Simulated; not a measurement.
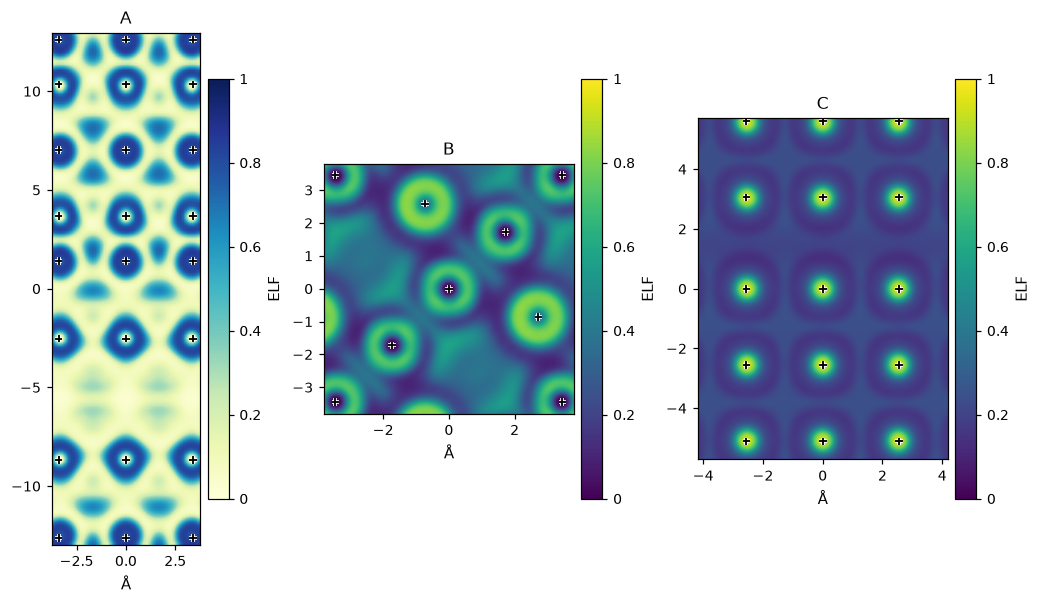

The electron localisation function of 3 systems, each on a plane through atoms (crosses mark nuclei in the plane).

These are results of DFT PBE, scalar-relativistic, plane waves, PAW, not measurements.

System 1: Cu, the (010) plane of the conventional cell. Space group Pmmn; not relaxed (largest force 0.8 eV/Å); computed pressure about −2 GPa in this cell; computed without spin polarisation.

```xyz
8
Lattice="0.0000 1.8075 -1.8075 -3.6150 0.0000 0.0000 0.0000 7.5836 7.5836" Properties=species:S:1:pos:R:3 pbc="T T T"
Cu   -1.8075    7.8586    6.0511
Cu    0.0000    0.6287    0.6287
Cu   -1.8075    2.4362    0.6287
Cu    0.0000    2.4361    2.4361
Cu   -1.8075    4.2436    2.4361
Cu    0.0000    4.2437    4.2437
Cu   -1.8075    6.0512    4.2437
Cu    0.0000    6.0511    6.0511
```

System 2: Hf$_{3}$N$_{4}$, the (100) plane of the conventional cell. Space group R-3m; a cell that goes back to a database of computed crystals (as listed there, or changed since), not necessarily the ambient phase.

```cif
data_structure
_symmetry_space_group_name_H-M 'P 1'
_symmetry_Int_Tables_number 1
_cell_length_a 3.4092
_cell_length_b 3.4092
_cell_length_c 25.2348
_cell_angle_alpha 90.000
_cell_angle_beta 90.000
_cell_angle_gamma 120.000
_cell_volume 254.00
loop_
_atom_site_label
_atom_site_type_symbol
_atom_site_fract_x
_atom_site_fract_y
_atom_site_fract_z
_atom_site_occupancy
Hf1 Hf 0.00000 0.00000 0.22199 1
Hf2 Hf 0.66667 0.33333 0.55532 1
Hf3 Hf 0.33333 0.66667 0.88866 1
Hf4 Hf 0.66667 0.33333 0.11134 1
Hf5 Hf 0.33333 0.66667 0.44468 1
Hf6 Hf 0.00000 0.00000 0.77801 1
Hf7 Hf 0.00000 0.00000 0.00000 1
Hf8 Hf 0.66667 0.33333 0.33333 1
Hf9 Hf 0.33333 0.66667 0.66667 1
N1 N 0.33333 0.66667 0.28855 1
N2 N 0.00000 0.00000 0.62188 1
N3 N 0.66667 0.33333 0.95522 1
N4 N 0.66667 0.33333 0.20107 1
N5 N 0.33333 0.66667 0.53440 1
N6 N 0.00000 0.00000 0.86774 1
N7 N 0.00000 0.00000 0.13226 1
N8 N 0.66667 0.33333 0.46560 1
N9 N 0.33333 0.66667 0.79893 1
N10 N 0.33333 0.66667 0.04478 1
N11 N 0.00000 0.00000 0.37811 1
N12 N 0.66667 0.33333 0.71145 1
```

System 3: W$_{3}$O, the (100) plane of the conventional cell. Space group Ama2; a cell that goes back to a database of computed crystals (as listed there, or changed since), not necessarily the ambient phase; not relaxed (largest force 0.6 eV/Å).

```
W O
1.0
     0.00000    0.00000   -4.88450
     4.88450    4.88450    0.00000
     4.88450   -4.88450    0.00000
W O
12 4
Direct
  0.75000 0.37522 0.62522
  0.75000 0.87522 0.12522
  0.00000 0.00000 0.49957
  0.00000 0.50000 0.99957
  0.25000 0.37478 0.37522
  0.25000 0.87478 0.87522
  0.75000 0.12522 0.87522
  0.75000 0.62522 0.37522
  0.50000 0.00000 0.49957
  0.50000 0.50000 0.99957
  0.25000 0.12478 0.12522
  0.25000 0.62478 0.62522
  0.25000 0.26882 0.75000
  0.25000 0.76882 0.25000
  0.75000 0.23118 0.25000
  0.75000 0.73118 0.75000
```

Match each panel to its system.

Answer. Panel A is system 2, Hf$_{3}$N$_{4}$: the plane holds Hf and N. Hf–N (2.26 Å): the ELF peaks at about 0.85 in the valence shell of N, 0.7 Å from its nucleus, and is about 0.20 at the midpoint (no localised pair shows between them). Panel B is system 3, W$_{3}$O: the plane holds W and O. W–W (2.44 Å): the ELF is about 0.40 at the midpoint. Panel C is system 1, Cu: the plane holds Cu. Cu–Cu (2.56 Å): the ELF is about 0.20 at the midpoint: no shared electron pair shows on this line.

Time and hardware: 3 timed runs behind this (PBE single point; inputs of 7 to 8 atoms) took 67 s to 2.1 min of wall time each, on 2 threads of Intel Xeon at 2.5 GHz (Skylake/Cascade Lake). Launch command: `dft run input.yaml --threads 2 --pin off --max-ram 5120MiB --backend cpu --events-out ev --progress --plain --runs-dir out`. The hosts were shared, so the times are rough. The program was a development build.
